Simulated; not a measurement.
```yaml
crystal:
  lattice:
    - [3.05528, 0.00000, 0.00000]
    - [0.00000, 3.25831, 0.00000]
    - [0.00000, 0.00000, 26.94175]
  atoms:
    - { symbol: Si, position: [0.00000, 0.00000, 0.31550] }
    - { symbol: Ni, position: [0.50000, 0.50000, 0.34792] }
    - { symbol: Ni, position: [0.00000, 0.00000, 0.40305] }
    - { symbol: Si, position: [0.50000, 0.50000, 0.43547] }
    - { symbol: Si, position: [0.00000, 0.00000, 0.49125] }
    - { symbol: Ni, position: [0.50000, 0.50000, 0.52250] }
    - { symbol: Ni, position: [0.00000, 0.00000, 0.57749] }
    - { symbol: Si, position: [0.50000, 0.50000, 0.61161] }
    - { symbol: B, position: [0.50000, 0.50000, 0.68565] }
```

Computed without spin polarisation.

Theory: DFT PBE, scalar-relativistic, plane waves, PAW.

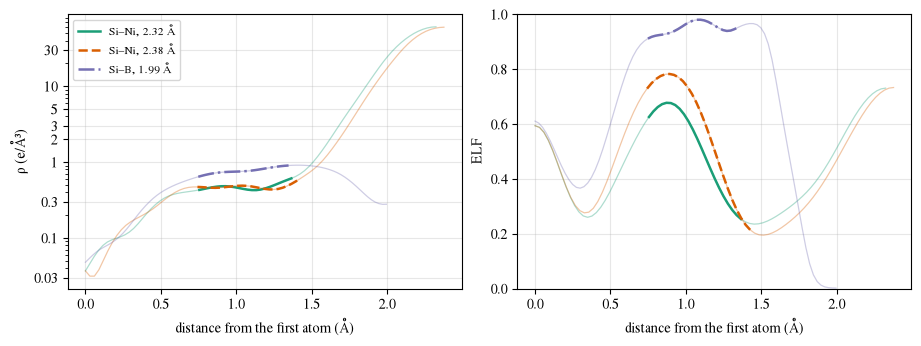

Si4Ni4B (slab). Valence charge density (pseudo) and ELF along straight lines between neighbouring atoms. Thin, pale parts lie inside the atomic spheres.

Core electrons are frozen (PAW), and the valence fields are smoothed inside the atomic spheres.

> What can be read from the curves?

Si–Ni (2.32 Å): ρ at the midpoint is about 0.44 e/Å³; the ELF peaks at about 0.70 in the valence shell of Si, 0.9 Å from its nucleus, and is about 0.45 at the midpoint.
Si–Ni (2.38 Å): ρ at the midpoint is about 0.44 e/Å³; the ELF peaks at about 0.80 in the valence shell of Si, 0.9 Å from its nucleus, and is about 0.50 at the midpoint.
Si–B (1.99 Å): ρ at the midpoint is about 0.75 e/Å³; the ELF peaks at about 1 between the atoms.

Run time: the PBE relaxation behind this (9 atoms in its input) needed 98 s of wall time on 2 threads of Arm Neoverse V2, with a peak memory of 0.67 GiB. Command: `dft run input.yaml --threads 2 --pin off --max-ram 5120MiB --backend cpu --events-out ev --progress --plain --runs-dir out`. The host was shared, and the program was a development build.
